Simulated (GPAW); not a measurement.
# FeS2 (Marcasite) (Pnnm) in GPAW: equation of state

How stiff is FeS2 (Marcasite) in PBEsol, and what volume does it want? The cell is scaled to several volumes.

Everything below comes from runs of GPAW 26.7.0. Logs are shortened: lines on timing, memory, paths and dates and some standing lists are left out, and cuts for length are marked. The log counts tension as positive stress, the text compression.

## Step 1: The crystal as given

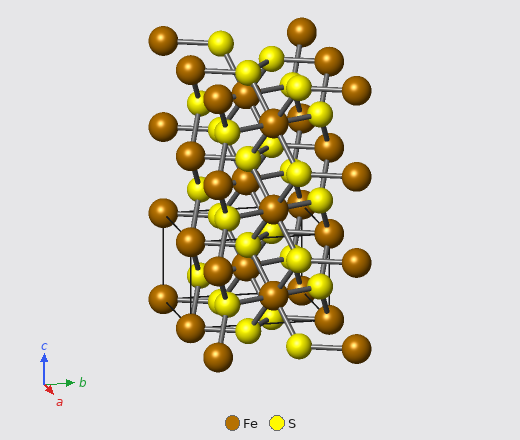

The structure, seen slightly off an axis (iron orange, sulfur yellow).

## Step 2: Equation of state, PBEsol, collinear spin, ferromagnetic start

The input, run.py:

```python
from ase import Atoms
from ase.eos import EquationOfState
from ase.io import Trajectory
from ase.units import GPa
from ase.parallel import parprint
from gpaw import GPAW, PW, setup_paths

setup_paths.insert(0, '.')

atoms = Atoms(['Fe', 'Fe', 'S', 'S', 'S', 'S'],
              cell=[[4.44, 0.0, 0.0],
                    [0.0, 5.39, 0.0],
                    [0.0, 0.0, 3.37]],
              scaled_positions=[[0.5, 0.5, 0.5],
                                [0.0, 0.0, 0.0],
                                [0.703, 0.125, 0.5],
                                [0.797, 0.625, 0.0],
                                [0.297, 0.875, 0.5],
                                [0.203, 0.375, 0.0]],
              pbc=True)
atoms.set_initial_magnetic_moments([3.0, 3.0, 0.0, 0.0, 0.0, 0.0])

traj = Trajectory('eos.traj', 'w')
volumes, energies = [], []
for x in [0.94, 0.96, 0.98, 1.0, 1.02, 1.04, 1.06]:
    a = atoms.copy()
    a.set_cell(atoms.cell * x**(1 / 3), scale_atoms=True)
    calc = GPAW(mode=PW(600),
                xc='PBEsol',
                kpts={'size': (6, 5, 8), 'gamma': True},
                occupations={'name': 'fermi-dirac', 'width': 0.05},
                nbands=38,
                convergence={'density': 1e-05, 'energy': 1e-05},
                maxiter=150,
                txt=f'eos-{x:.2f}.txt')
    a.calc = calc
    energies.append(a.get_potential_energy(force_consistent=True))
    volumes.append(a.get_volume())
    p = -a.get_stress()[:3].mean() / GPa
    calc.write(f'eos-{x:.2f}.gpw')
    traj.write(a)
    parprint(f'{x:.2f} {volumes[-1]:10.4f} A^3 {energies[-1]:14.6f} eV {p:9.3f} GPa', flush=True)

v0, e0, B = EquationOfState(volumes, energies, eos='birchmurnaghan').fit()
parprint(f'V0 = {v0:.4f} A^3, E0 = {e0:.6f} eV, B0 = {B / GPa:.2f} GPa')
```

Potentials or basis: PAW data sets generated in the run's folder for this functional, pw.

The run is started by

```console
$ gpaw-setup -f PBEsol Fe S
$ OMP_NUM_THREADS=1 mpirun -n 4 gpaw python run.py
```

The program printed:

```text
__  _  _
 | _ |_)|_||  |
 |__||  | ||/\| - 26.7.0

Input parameters:
  mode=PW(ecut=600.0),
  convergence={'density': 1e-05, 'energy': 1e-05},
  kpts=MonkhorstPack(size=(6, 5, 8), gamma=True),
  maxiter=150,
  nbands=38,
  occupations=Occupations(name='fermi-dirac', width=0.05),
  xc=XC(name='PBEsol')

Diagonalizing LCAO Hamiltonian
Converting LCAO to pw mode
    .----------.
   /|          |
  / |  S       |
 *  |          |
 |  .---Fe-----.
 | /     S  S /
 |/ S        /
 Fe---------*

Atoms  # Å, Bohr magnetons
|   | symbol |        x |        y |        z |    initial magnetic moments |
|---|--------|----------|----------|----------|-----------------------------|
| 0 |     Fe | 2.174681 | 2.639985 | 1.650603 | ( 0.0000,  0.0000,  3.0000) |
| 1 |     Fe | 0.000000 | 0.000000 | 0.000000 | ( 0.0000,  0.0000,  3.0000) |
| 2 |      S | 3.057602 | 0.659996 | 1.650603 | ( 0.0000,  0.0000,  0.0000) |
| 3 |      S | 3.466442 | 3.299981 | 0.000000 | ( 0.0000,  0.0000,  0.0000) |
| 4 |      S | 1.291761 | 4.619973 | 1.650603 | ( 0.0000,  0.0000,  0.0000) |
| 5 |      S | 0.882921 | 1.979988 | 0.000000 | ( 0.0000,  0.0000,  0.0000) |

Unit cell  # Å
| periodic |        x |        y |        z |  lengths |    angles |
|----------|----------|----------|----------|----------|-----------|
|      yes | 4.349362 | 0.000000 | 0.000000 | 4.349362 | 90.000000 |
|      yes | 0.000000 | 5.279969 | 0.000000 | 5.279969 | 90.000000 |
|      yes | 0.000000 | 0.000000 | 3.301205 | 3.301205 | 90.000000 |

Number of symmetries: 4
Symmetry operations  # r_c * U_cc + t_c -> r_c
|   | kind |            matrix            |
|---|------|------------------------------|
| 0 |  E   |  1, 0, 0,  0, 1, 0,  0, 0, 1 |
| 1 |  σ   |  1, 0, 0,  0, 1, 0,  0, 0,-1 |
| 2 |  C2  | -1, 0, 0,  0,-1, 0,  0, 0, 1 |
| 3 |  i   | -1, 0, 0,  0,-1, 0,  0, 0,-1 |

BZ-sampling:
  Number of BZ points: 240
  Number of IBZ points: 80

  Monkhorst-Pack size: [6, 5, 8]
  Monkhorst-Pack shift: [0.08333333333333333, 0.0, 0.0625]

K-points  # in reciprocal-cell coordinates
|     |                                coordinates |     weight |
|-----|--------------------------------------------|------------|
|   0 | (  0.00000000,   0.00000000,   0.00000000) | 0.00416667 |
|   1 | (  0.00000000,   0.00000000,   0.12500000) | 0.00833333 |
|   2 | (  0.00000000,   0.00000000,   0.25000000) | 0.00833333 |
|   3 | (  0.00000000,   0.00000000,   0.37500000) | 0.00833333 |
|   4 | (  0.00000000,   0.00000000,   0.50000000) | 0.00416667 |
|   5 | (  0.00000000,   0.20000000,   0.00000000) | 0.00833333 |
|   6 | (  0.00000000,   0.20000000,   0.12500000) | 0.01666667 |
|   7 | (  0.00000000,   0.20000000,   0.25000000) | 0.01666667 |
|   8 | (  0.00000000,   0.20000000,   0.37500000) | 0.01666667 |
|   9 | (  0.00000000,   0.20000000,   0.50000000) | 0.00833333 |
| ... |                                            |            |
|  79 | (  0.50000000,   0.40000000,   0.50000000) | 0.00833333 |

Plane wave coefficients: 2574
Cutoff: 600.0 eV

Spin-components: 2 (collinear spins)
Bands:           38
Projectors:      32
Spin-degeneracy: 1
Datatype:        complex128

Parallelization:
  kpt:    4
  domain: 1
  band:   1

Density:
  Valence electrons: 40.0
  Components: 2
  Grid points: [25 30 20]
  Charge: 0.0  # |e|

Potential:
  Grid points: [25 30 20]

species:
  Fe:
    name:    Iron
    Z:       26.0
    valence: 8
    core:    18
    charge:  0.0  # [|e|]
    compensation charges:
      type: gauss
      rc: 0.33  # [Å]
      lmax: 2
    cutoffs:
      filter: 2.06  # [Å]
      core: 2.67  # [Å]
    projectors
    | kind |    occ | energy [eV] | rcut [Å] |
    |------|--------|-------------|----------|
    |   4s |  2.000 |      -5.310 |    1.164 |
    |   4p |  0.000 |      -1.300 |    1.058 |
    |   3d |  6.000 |      -7.529 |    1.058 |
    |    s |        |      21.902 |    1.164 |
    |    p |        |      25.911 |    1.058 |
    |    d |        |      19.682 |    1.058 |

    Using partial waves for Fe as LCAO basis

  S:
    name:    Sulfur
    Z:       16.0
    valence: 6
    core:    10
    charge:  0.0  # [|e|]
    compensation charges:
      type: gauss
      rc: 0.24  # [Å]
      lmax: 2
    cutoffs:
      filter: 1.77  # [Å]
      core: 1.66  # [Å]
    projectors
    | kind |    occ | energy [eV] | rcut [Å] |
    |------|--------|-------------|----------|
    |   3s |  2.000 |     -17.192 |    0.974 |
    |   3p |  4.000 |      -6.978 |    0.979 |
    |    s |        |      10.020 |    0.974 |
    |    p |        |      20.234 |    0.979 |
    |    d |        |       0.000 |    0.900 |

    Using partial waves for S as LCAO basis

Reference energy: -112535.096520  # eV

eigensolver:
  PPCG
  Converge bands: occupied
  niter=2

density mixing:
  MSR1-Mixer
  Pratt-step length: 0.05
  Maximum mixing coefficient: 0.75
  Old densities: 10
  SVD Regularization: 0.005
  Good broyden scale: 1.0
  Trust region scale: 1.0
  Backstep threshold: 4.0
  History deletion threshold: 6.0
  Fourier metric: weight=20.0, sigma=0.015

occupation numbers:
  Fermi-Dirac:
    width: 0.0500  # eV

poisson solver:
  ecut: 4800.0  # eV

xc functional:
  name: PBEsol with 2 nearest neighbor stencil

convergence criteria:
- Maximum integral of absolute [dens]ity change: 1e-05 electrons / valence electron
- Maximum [total energy] change in last 3 cyles: 1e-05 eV / valence electron
- Maximum integral of absolute [eigenst]ate change: 4e-08 eV^2 / valence electron
maximum number of iterations: 150

SCF iterations
|iter     | |      energy | eigst |  dens |  magmom |
|---------|-|-------------|-------|-------|---------|
|iter:   1| |  -39.656068 | +0.72 |       |  +6.0040|
|iter:   2| |  -39.314443 | -0.86 | -0.60 |  +5.7545|
|iter:   3| |  -39.677019 | -2.01 | -0.67 |  +4.1717|
|iter:   4| |  -40.466672 | -1.73 | -0.81 |  +1.5613|
|iter:   5| |  -42.649187 | -1.53 | -1.25 |  -0.1101|
|iter:   6| |  -41.200481 | -1.40 | -0.95 |  -0.2224|
|iter:   7| |  -40.920584 | -2.42 | -1.23 |  -0.0018|
|iter:   8| |  -40.922012 | -3.01 | -1.65 |  -0.1652|
|iter:   9| |  -40.923302 | -3.76 | -1.96 |  -0.0990|
|iter:  10| |  -40.923694 | -4.36 | -2.29 |  -0.0219|
|iter:  11| |  -40.923830 | -5.30 | -2.78 |  -0.0105|
|iter:  12| |  -40.923849c| -6.19 | -3.29 |  -0.0006|
|iter:  13| |  -40.923850c| -6.94 | -3.81 |  +0.0020|
|iter:  14| |  -40.923850c| -7.67c| -4.05 |  +0.0001|
|iter:  15| |  -40.923851c| -7.79c| -4.39 |  +0.0004|
|iter:  16| |  -40.923850c| -8.27c| -4.39 |  -0.0000|
|iter:  17| |  -40.923850c| -8.29c| -4.88 |  -0.0000|
|iter:  18| |  -40.923850c| -8.82c| -5.27c|  -0.0000|

Converged in 18 steps
Energy contributions relative to reference atoms: (reference = -112535.096520)

Energy contributions:
  Kinetic:          40.097646
  Coulomb:         -31.236362
  Zero:              0.530230
  External:          0.000000
  Xc:              -50.315362
  Entropy:          -0.000005
  Spinorbit:         0.000000
  ----------------------------
  Free energy:     -40.923853
  Extrapolated:    -40.923850

dipole moment: (-10.671338, -12.954620, -29.242247)  # |e|*Ang

Total magnetic moment: (0.000000, 0.000000, -0.000008)

Local magnetic moments
|        x |        y |         z |
|----------|----------|-----------|
| 0.000000 | 0.000000 | -0.000003 |  # Fe   0
| 0.000000 | 0.000000 | -0.000009 |  # Fe   1
| 0.000000 | 0.000000 |  0.000004 |  # S    2
| 0.000000 | 0.000000 |  0.000004 |  # S    3
| 0.000000 | 0.000000 |  0.000004 |  # S    4
| 0.000000 | 0.000000 |  0.000004 |  # S    5

Fermi level: 11.050
Eigenvalues  # (at kpt = [0.000, 0.000, 0.000])
| band index |      eig [eV] | occ [0-1] |      eig [eV] | occ [0-1] |
|------------|---------------|-----------|---------------|-----------|
|          0 |        -6.893 |     1.000 |        -6.893 |     1.000 |
|        ... |               |           |               |           |
|         12 |         6.854 |     1.000 |         6.854 |     1.000 |
|         13 |         8.812 |     1.000 |         8.812 |     1.000 |
|         14 |         9.088 |     1.000 |         9.088 |     1.000 |
|         15 |         9.156 |     1.000 |         9.156 |     1.000 |
|         16 |         9.361 |     1.000 |         9.361 |     1.000 |
|         17 |         9.572 |     1.000 |         9.572 |     1.000 |
[... 8 lines left out ...]
|         26 |        15.736 |     0.000 |        15.736 |     0.000 |
|         27 |        16.172 |     0.000 |        16.172 |     0.000 |
|        ... |               |           |               |           |
|         37 |        23.883 |     0.000 |        23.866 |     0.000 |

Gap: 1.053 eV
Transition (v -> c):
  (s=1, k=27, n=19, [0.17, 0.00, 0.25]) -> (s=1, k=14, n=20, [0.00, 0.40, 0.50])
Direct/indirect transitions are different
Direct gap: 1.308 eV
Transition at: (s=1, k=47, n=19, [0.33, -0.20, 0.25])

Stress tensor  # eV/Ang^3
|         x |         y |         z |
|-----------|-----------|-----------|
| -0.033194 | -0.000000 |  0.000000 |
| -0.000000 | -0.050359 |  0.000000 |
|  0.000000 |  0.000000 | -0.042944 |

# Writing to eos-0.94.gpw (mode='')
```

It took 11 min on 4 MPI ranks of Arm Neoverse V2, shared host; peak memory 0.62 GiB.

What came out:

| Item | Value |
| --- | --- |
| Equilibrium volume | 13.10 Å³/atom |
| Bulk modulus at fixed shape and positions | 175 GPa |
| Pressure derivative of the bulk modulus | 4.7 |

Energy against volume, from the lowest point:
```
volume (Å³/atom)  energy (meV/atom)
          12.635               9.60
          12.904               1.52
          13.173               0.00
          13.442               4.34
          13.710              13.87
          13.979              28.03
          14.248              46.29
```

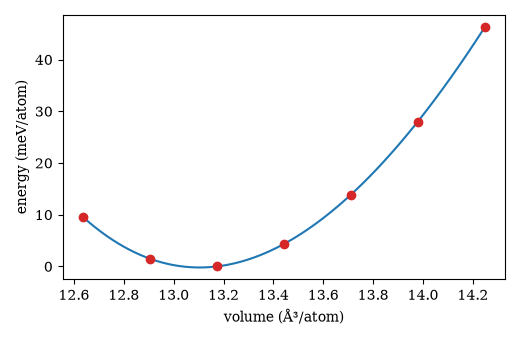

The points and the Birch-Murnaghan fit.

Caveat: the cell was scaled at fixed shape and fractional positions, which overstates the stiffness of a crystal with free parameters, most of all of layers and chains.
